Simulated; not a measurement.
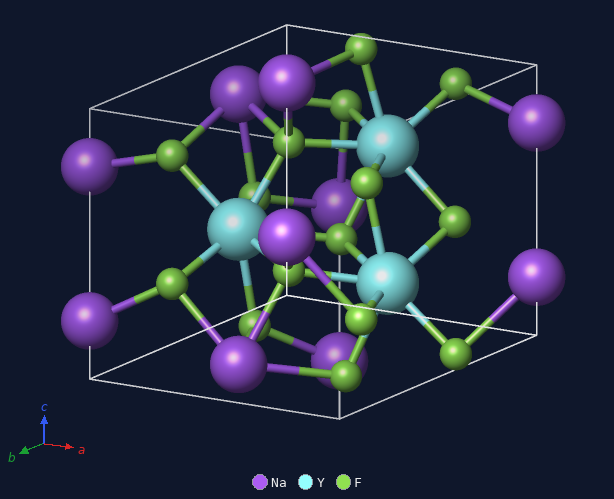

Structure drawing (ball-and-stick), viewed from a general direction. Lines trace the edges of the conventional unit cell. Cell: a = 5.965 Å, b = 5.965 Å, c = 6.976 Å, α = 90.00°, β = 90.00°, γ = 120.00°.

Summary of the structure:

The stoichiometry is NaYF₄. It belongs to space group P-6 (No. 174) and has a primitive hexagonal lattice. The cell has 18 atoms, namely 3 Na, 3 Y, 12 F. The numbers of neighbours within bonding distance are Na 6 to 9 (mean 7.0), Y 9 and F 3 to 5 (mean 4.0).

Origin of the cell: a structure listed in the Materials Project. Earlier steps of the study may have refined or changed the cell and positions. It went into a calculation with the program.

At this level of theory the cell isn't at rest (compressed, at 4 GPa), so its distances can differ from those at equilibrium, the more so the softer the solid.

The run behind this (18 atoms in its input) took 2.6 min of wall time on one thread of Intel Xeon Platinum 8488C (Sapphire Rapids). The host was shared, so the time is rough. The program was a development build.
